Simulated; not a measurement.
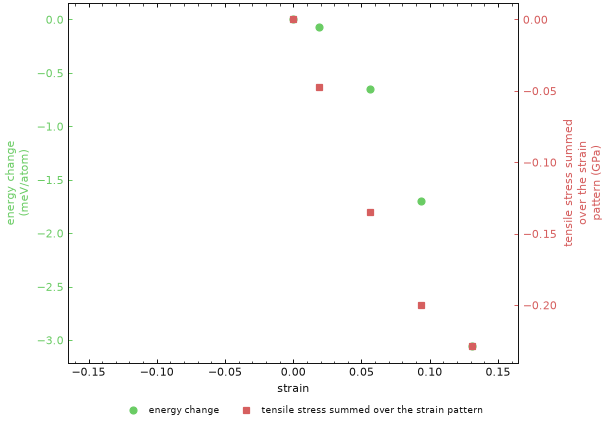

The picture above shows the energy change and tensile stress summed over the strain pattern against strain for NaCl, space group Pm-3m (No. 221).

Starting cell:
```xyz
2
Lattice="3.5022 0.0000 0.0000 0.0000 3.5022 0.0000 0.0000 0.0000 3.5022" Properties=species:S:1:pos:R:3 pbc="T T T"
Na    0.0000    0.0000    0.0000
Cl    1.7511    1.7511    1.7511
```

Calculation: homogeneous strain of a crystal along one Voigt pattern with engineering shear, fractional coordinates fixed, by plane-wave density functional theory with PAW datasets, free energies less that of the undisturbed cell; scalar-relativistic. Level: PBEsol, no spin polarisation.

```tsv
setting	value
wave cutoff	420 eV
k mesh	6×6×6
occupations	Gaussian
smearing width	0.05 eV
k shift	(0, 0, 0) (mesh steps)
start	as given
strain pattern	(0, 0, 0, 0, 1, 0) (xx yy zz yz xz xy with engineering shear)
```

The points at strain −0.1125, −0.0375, 0.075 and 0.15 follow from computed ones by symmetry.

The points at strain −0.1500, −0.1125, −0.0750, −0.0375, 0.0375, 0.0750, 0.1125 and 0.1500 are left out of the plot. What values does the calculation give there?

```
 strain  energy change (meV/atom)  tensile stress summed over the strain pattern (GPa)
-0.1500                     -3.77                                                0.226
-0.1125                     -2.36                                                0.220
-0.0750                     -1.13                                                0.171
-0.0375                     -0.29                                                0.093
 0.0375                     -0.29                                               -0.093
 0.0750                     -1.13                                               -0.171
 0.1125                     -2.36                                               -0.220
 0.1500                     -3.77                                               -0.226
```

Note: reference crystal is not relaxed.

Timing: 9 of the runs behind this (PBEsol single point; inputs of 2 atoms) took 1.2 to 2.5 s of wall time each (median 2.3 s), on one thread (processor not recorded). Launch command: `dft run input.yaml --threads 1 --pin off --max-ram 1228MiB --backend cpu --events-out ev --progress --plain --runs-dir out`. The program was a development build.
